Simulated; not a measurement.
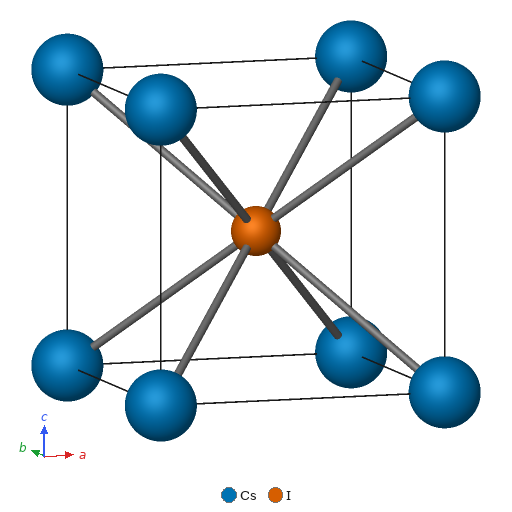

System: CsI, space group Pm-3m (No. 221). The picture shows the cell.

The given structure:
```yaml
crystal:
  lattice:
    - [4.56670, 0.00000, 0.00000]
    - [0.00000, 4.56670, 0.00000]
    - [0.00000, 0.00000, 4.56670]
  atoms:
    - { symbol: Cs, position: [0.00000, 0.00000, 0.00000] }
    - { symbol: I, position: [0.50000, 0.50000, 0.50000] }
```

Calculation: deformation of a crystal at fixed volume, lengths along the axis scaled against those across it, fractional coordinates fixed, by plane-wave density functional theory with PAW datasets, free energies less that of the undisturbed cell, pressure positive in compression; scalar-relativistic. Level: r2SCAN, no spin polarisation.

```csv
setting,value
wave cutoff,500 eV
k mesh,6×6×6
occupations,Gaussian
smearing width,0.05 eV
k shift,"(0, 0, 0) (mesh steps)"
start,as given
path,trigonal
axis direction,"(0.5774, 0.5774, 0.5774) (Cartesian unit vector)"
```

What does the calculation give for the energy change, pressure and gap on the k mesh against relative axial ratio? The relative axial ratio takes the values 0.50, 0.60, 0.71, 0.85, 0.93, 1.00, 1.08, 1.20, 1.41, 1.70, 2.00.

The energy change is 4309 meV/atom at relative axial ratio 0.50 and 106 meV/atom at 2.00; the lowest computed point is at relative axial ratio 1.00 (0 meV/atom), and no other minimum shows. The pressure goes from 29.6 GPa at relative axial ratio 0.50 to 3.6 GPa at 2.00, not monotonically, with a low of 0.4 GPa at 1.00. The gap on the k mesh is zero at relative axial ratio 0.50 and open elsewhere, at most 4.620 eV at 1.20.

```tsv
axial ratio relative to the start	energy change (meV/atom)	pressure (GPa)	gap on the k mesh (eV)
0.50	4309	29.6	0.000
0.60	1674	17.0	0.721
0.71	484	6.1	3.207
0.85	66	1.3	4.465
0.93	10	0.5	4.602
1.00	0	0.4	4.618
1.08	7	0.5	4.613
1.20	31	1.0	4.620
1.41	70	2.1	4.433
1.70	99	3.2	4.388
2.00	106	3.6	4.495
```

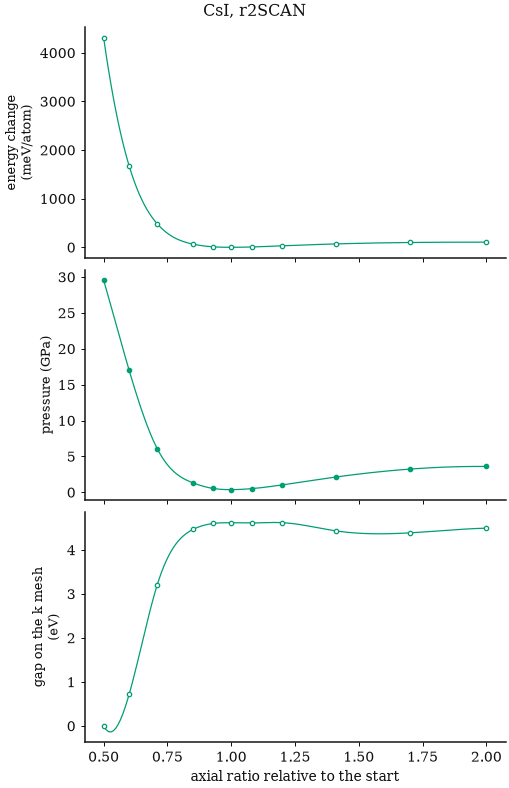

Caveats: gap closes along the scan on a mesh chosen for the insulator; reference crystal is not relaxed.

Cost: 10 of the runs behind this (r2SCAN single point; inputs of 2 atoms) needed 5.2 to 10 s of wall time each (median 7.4 s), on one thread of Arm Neoverse V1 or Arm Neoverse V2. Launch command: `dft run input.yaml --threads 1 --pin off --max-ram 2560MiB --backend cpu --events-out ev --progress --plain --runs-dir out`. The hosts were shared with other jobs. The program was a development build.
